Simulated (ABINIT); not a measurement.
Run report: HgTe, optical-spectrum calculation (part 1 of 2)

The run: optical-spectrum calculation of HgTe (F-43m, 2 atoms in the cell). Method and program: Kohn-Sham DFT of a periodic cell, LDA, HGH LDA semicore, no spin polarisation (ABINIT 10.8.3).

The structure derives from an entry of the Crystallography Open Database.

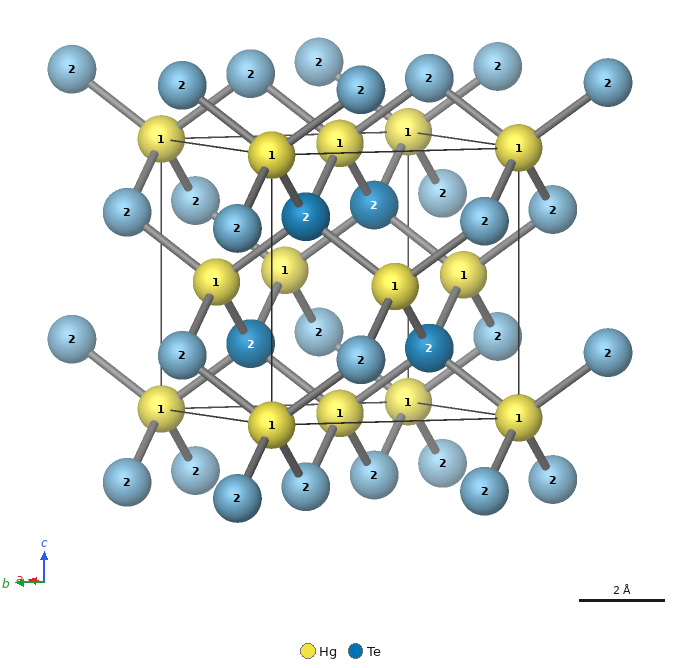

The structure as given in the input (ball-and-stick view of the cell 4 times as large as that of the calculation, set on its symmetry axes, seen at an oblique angle; neighbours outside the cell are drawn fainter; atoms are numbered from 1 in the order of the input). Near neighbours in the crystal (not all of them lie inside the picture): Hg has 4 Te at 2.78 Å; Te has 4 Hg at 2.78 Å.

## Input file
```
ndtset 3

pp_dirpath "./"
pseudos "Hg_sc.hgh, Te.hgh"

acell 4.5459894962 4.5459894962 4.5459894962 Angstrom
rprim
     0.0000000000     0.7071067812     0.7071067812
     0.7071067812     0.0000000000     0.7071067812
     0.7071067812     0.7071067812     0.0000000000
ntypat 2
znucl 80 52
natom 2
typat 1 2
xred
            0.0            0.0            0.0
            3/4            3/4            3/4

ecut 27.0

ngkpt 6 6 6
nshiftk 4
shiftk
     0.5000000000     0.5000000000     0.5000000000
     0.5000000000     0.0000000000     0.0000000000
     0.0000000000     0.5000000000     0.0000000000
     0.0000000000     0.0000000000     0.5000000000
istwfk *1

ixc 7

occopt 3
tsmear 0.05 eV

nstep 80

iomode 3
prteig 0
prtebands 0

nband1 13
tolvrs1 1.0e-12
prtden1 1
prtwf1 0
kptopt1 1

iscf2 -3
getden2 1
nband2 19
nbdbuf2 4
tolwfr2 1.0e-12
nstep2 120
prtden2 0
kptopt2 1

optdriver3 8
wfk_task3 "wfk_optics_fullbz"
getwfk3 2
nband3 15
kptopt3 1
prtevk3 1
inclvkb3 2
```

## File optic.abi
```
&FILES
 ddkfile_1 = 'runo_DS3_1_EVK.nc',
 ddkfile_2 = 'runo_DS3_2_EVK.nc',
 ddkfile_3 = 'runo_DS3_3_EVK.nc',
 wfkfile = 'runo_DS3_WFK.nc'
/
&PARAMETERS
 broadening = 0.007350,
 domega = 0.002,
 maxomega = 0.8,
 scissor = 0.000000,
 tolerance = 0.002
/
&COMPUTATIONS
 num_lin_comp = 1,
 lin_comp = 11,
 num_nonlin_comp = 0
/
```

Machine: 1 thread of Arm Neoverse V2, 24 GiB of memory available, shared host.

Command:
```bash
abinit run.abi > log 2>&1
optic optic.abi > optic.log 2>&1
```

## Output
```
.Version 10.8.3 of ABINIT
 DATASET    1 : space group F-4 3 m (#216); Bravais cF (face-center cubic)
================================================================================
 Values of the parameters that define the memory need for DATASET  1.
     intxc =       0    ionmov =       0      iscf =       7    lmnmax =       6
     lnmax =       6     mgfft =      45  mpssoang =       3    mqgrid =    3001
     natom =       2  nloc_mem =       1    nspden =       1   nspinor =       1
    nsppol =       1      nsym =      24    n1xccc =       0    ntypat =       2
    occopt =       3   xclevel =       1
       mpw =        3020          nfft =       91125          nkpt =          28
================================================================================
================================================================================

 DATASET    2 : space group F-4 3 m (#216); Bravais cF (face-center cubic)
================================================================================
 Values of the parameters that define the memory need for DATASET  2.
     intxc =       0    ionmov =       0      iscf =      -3    lmnmax =       6
     lnmax =       6     mgfft =      45  mpssoang =       3    mqgrid =    3001
     natom =       2  nloc_mem =       1    nspden =       1   nspinor =       1
    nsppol =       1      nsym =      24    n1xccc =       0    ntypat =       2
    occopt =       3   xclevel =       1
       mpw =        3020          nfft =       91125          nkpt =          28
================================================================================
================================================================================

 DATASET    3 : space group F-4 3 m (#216); Bravais cF (face-center cubic)
================================================================================
 Values of the parameters that define the memory need for DATASET  3.
     intxc =       0    ionmov =       0      iscf =       7    lmnmax =       6
     lnmax =       6     mgfft =      45  mpssoang =       3    mqgrid =    3001
     natom =       2  nloc_mem =       1    nspden =       1   nspinor =       1
    nsppol =       1      nsym =      24    n1xccc =       0    ntypat =       2
    occopt =       3   xclevel =       1
       mpw =        3020          nfft =       91125          nkpt =          28
================================================================================
================================================================================

--------------------------------------------------------------------------------
------------- Echo of variables that govern the present computation ------------
--------------------------------------------------------------------------------
 -outvars: echo values of preprocessed input variables --------
            acell      8.5906751191E+00  8.5906751191E+00  8.5906751191E+00 Bohr
              amu      2.00590000E+02  1.27600000E+02
             ecut      2.70000000E+01 Hartree
           getden1          0
           getden2          1
           getden3          0
           getwfk1          0
           getwfk2          0
           getwfk3          2
             iscf1          7
             iscf2         -3
             iscf3          7
              ixc           7
           jdtset        1    2    3
         kptrlatt        6   -6    6     -6    6    6     -6   -6    6
          kptrlen      7.28942956E+01
            natom           2
            nband1         13
            nband2         19
            nband3         15
           nbdbuf1          0
           nbdbuf2          4
           nbdbuf3          0
           ndtset           3
            ngfft          45      45      45
             nkpt          28
            nstep1         80
            nstep2        120
            nstep3         80
             nsym          24
           ntypat           2
           occopt           3
        optdriver1          0
        optdriver2          0
        optdriver3          8
           prtden1          1
           prtden2          0
           prtden3          1
        prtebands           0
           prteig           0
           prtevk1          0
           prtevk2          0
           prtevk3          1
            prtwf1          0
            prtwf2          1
            prtwf3          1
            rprim      0.0000000000E+00  7.0710678120E-01  7.0710678120E-01
                       7.0710678120E-01  0.0000000000E+00  7.0710678120E-01
                       7.0710678120E-01  7.0710678120E-01  0.0000000000E+00
           shiftk      5.00000000E-01  5.00000000E-01  5.00000000E-01
          spgroup         216
           tolvrs1     1.00000000E-12
           tolvrs2     0.00000000E+00
           tolvrs3     0.00000000E+00
           tolwfr1     0.00000000E+00
           tolwfr2     1.00000000E-12
           tolwfr3     0.00000000E+00
           tsmear      1.83746611E-03 Hartree
            typat      1  2
         wfk_task1          0
         wfk_task2          0
         wfk_task3          7
           xangst      0.0000000000E+00  0.0000000000E+00  0.0000000000E+00
                       4.8217500000E+00  4.8217500000E+00  4.8217500000E+00
            xcart      0.0000000000E+00  0.0000000000E+00  0.0000000000E+00
                       9.1117869477E+00  9.1117869477E+00  9.1117869477E+00
             xred      0.0000000000E+00  0.0000000000E+00  0.0000000000E+00
                       7.5000000000E-01  7.5000000000E-01  7.5000000000E-01
            znucl       80.00000   52.00000

================================================================================

 chkinp: Checking input parameters for consistency, jdtset=   1.

 chkinp: Checking input parameters for consistency, jdtset=   2.

 chkinp: Checking input parameters for consistency, jdtset=   3.

================================================================================
== DATASET  1 ==================================================================

--- !DatasetInfo
iteration_state: {dtset: 1, }
dimensions: {natom: 2, nkpt: 28, mband: 13, nsppol: 1, nspinor: 1, nspden: 1, mpw: 3020, }
cutoff_energies: {ecut:  27.0, pawecutdg:  -1.0, }
electrons: {nelect:   1.80000000E+01, charge:   0.00000000E+00, occopt:   3.00000000E+00, tsmear:   1.83746611E-03, }
meta: {optdriver: 0, ionmov: 0, optcell: 0, iscf: 7, paral_kgb: 0, }
...

 Exchange-correlation functional for the present dataset will be:
  LDA: Perdew-Wang 92 LSD fit to Ceperley-Alder data - ixc=7
  J.P.Perdew and Y.Wang, PRB 45, 13244 (1992)

 Real(R)+Recip(G) space primitive vectors, cartesian coordinates (Bohr,Bohr^-1):
 R(1)=  0.0000000  6.0745246  6.0745246  G(1)= -0.0823110  0.0823110  0.0823110
 R(2)=  6.0745246  0.0000000  6.0745246  G(2)=  0.0823110 -0.0823110  0.0823110
 R(3)=  6.0745246  6.0745246  0.0000000  G(3)=  0.0823110  0.0823110 -0.0823110
 Unit cell volume ucvol=  4.4829809E+02 bohr^3
 Angles (23,13,12)=  6.00000000E+01  6.00000000E+01  6.00000000E+01 degrees

 getcut: wavevector=  0.0000  0.0000  0.0000  ngfft=  45  45  45
         ecut(hartree)=     27.000   => boxcut(ratio)=   2.18967

--- Pseudopotential description ------------------------------------------------
- pspini: atom type   1  psp file is ./Hg_sc.hgh
  80.00000  12.00000     10605                znucl, zion, pspdat
    3    1    2    0      2001   0.00000      pspcod,pspxc,lmax,lloc,mmax,r2well

 pspatm : COMMENT -
  the projectors are not normalized,
  so that the KB energies are not consistent with
  definition in PRB44, 8503 (1991).
  However, this does not influence the results obtained hereafter.

- pspini: atom type   2  psp file is ./Te.hgh
  52.00000   6.00000     10605                znucl, zion, pspdat
    3    1    2    0      2001   0.00000      pspcod,pspxc,lmax,lloc,mmax,r2well

 pspatm : COMMENT -
  the projectors are not normalized,
  so that the KB energies are not consistent with
  definition in PRB44, 8503 (1991).
  However, this does not influence the results obtained hereafter.

   1.28328159E+03                                ecore*ucvol(ha*bohr**3)
--------------------------------------------------------------------------------

================================================================================

--- !BeginCycle
iteration_state: {dtset: 1, }
solver: {iscf: 7, nstep: 80, nline: 4, wfoptalg: 0, }
tolerances: {tolvrs: 1.00E-12, }
...

     iter   Etot(hartree)      deltaE(h)  residm     vres2
 ETOT  1  -48.382735114615    -4.838E+01 3.462E-01 6.553E+03
 ETOT  2  -49.270938316665    -8.882E-01 9.914E-03 8.040E+02
 ETOT  3  -49.424785738049    -1.538E-01 6.220E-03 5.236E+01
 ETOT  4  -49.429104168148    -4.318E-03 4.272E-04 1.296E+01
 ETOT  5  -49.431232809060    -2.129E-03 5.699E-05 7.366E-02
 ETOT  6  -49.431243559733    -1.075E-05 3.208E-05 1.307E-03
 ETOT  7  -49.431243769751    -2.100E-07 4.480E-06 7.066E-05
 ETOT  8  -49.431243778293    -8.543E-09 2.576E-06 2.182E-06
 ETOT  9  -49.431243778539    -2.463E-10 7.184E-07 6.693E-08
 ETOT 10  -49.431243778547    -7.709E-12 2.875E-07 9.179E-10
 ETOT 11  -49.431243778548    -1.073E-12 1.277E-07 1.831E-12
 ETOT 12  -49.431243778545     3.553E-12 4.787E-08 3.529E-14

 At SCF step   12       vres2   =  3.53E-14 < tolvrs=  1.00E-12 =>converged.

 Cartesian components of stress tensor (hartree/bohr^3)
  sigma(1 1)= -1.57489410E-05  sigma(3 2)=  0.00000000E+00
  sigma(2 2)= -1.57489410E-05  sigma(3 1)=  0.00000000E+00
  sigma(3 3)= -1.57489410E-05  sigma(2 1)=  0.00000000E+00
```
